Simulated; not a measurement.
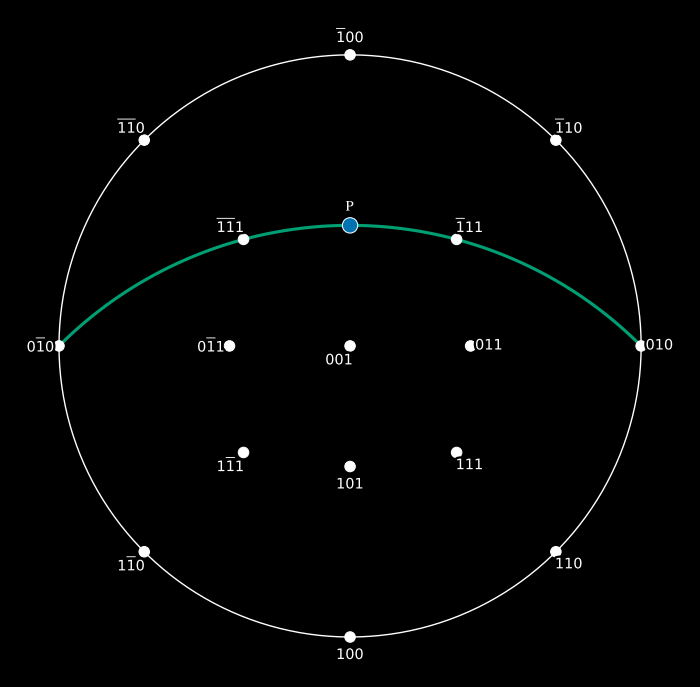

Stereographic projection of plane normals (upper hemisphere) centred on (0 0 1). Crystal: MnNi₃, a calculation's input that goes back to an entry of the Crystallography Open Database (an earlier step may have relaxed or displaced it). The drawing is computed from the coordinates (standard cell, symmetry found to 0.002 Å).

a = 3.566 Å, b = 3.566 Å, c = 3.566 Å, α = 90.00°, β = 90.00°, γ = 90.00°.

Q: Index the pole marked P.

A: P is (−1 0 1), 45.0° from the centre.

Q: Which zone does the coloured great circle trace?

A: The zone [1 0 1]: its poles satisfy h + l = 0.

Q: What is the angle between the normals of (0 −1 1) and (−1 0 0), and what are their d_hkl = 1/|g|?

A: 90.0°; d = 2.521 Å and 3.566 Å.

The run behind this (4 atoms in its input, 2 SCF iterations) needed 79 s on one thread (processor not recorded). The program was a development build.
